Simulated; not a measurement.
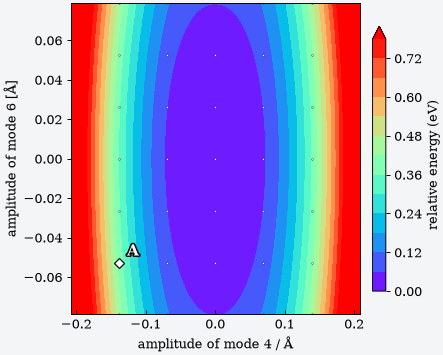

Re (P6_3/mmc, No. 194; 2 atoms in the cell). The energy is mapped over two normal modes frozen in (zone-centre modes of the 2-atom cell of this scan). The first coordinate is: amplitude of mode 4 (100 cm⁻¹), largest displacement; the second: amplitude of mode 6 (118 cm⁻¹), largest displacement. Nothing is relaxed (the cell and all other modes fixed). The grid has 7 × 7 points; 28 points were computed and 21 follow by symmetry. Points are written as (first, second). Energies: eV per cell, counted from the lowest grid point. Computed with an electronic-structure code, DFT PBEsol, scalar-relativistic, plane waves, PAW. Settings: cutoff 420 eV, k-mesh 18×18×10 in the order of the run's cell vectors, gaussian smearing 0.15 eV, no spin polarisation.

In the figure: filled contours, dots at the grid points, one colour for all values above the top of the scale, the point A. Between grid points the surface is interpolated.

Question: Which way does the force act at A, and how strong is it?

Answer: A, at (−0.139 Å, −0.053 Å), is not a stationary point. The computed force is 7.3 eV for each Å towards larger values of the first coordinate and 1.5 eV for each Å towards larger values of the second coordinate.

Cost: the run behind this (2 atoms in its input) took 14 min of wall time on one thread of Arm Neoverse N1. Command: `dft run input.yaml --threads 1 --pin off --max-ram 2048MiB --backend cpu --events-out ev --progress --plain --runs-dir out`. The host was shared, so the time is rough. The program was a development build.
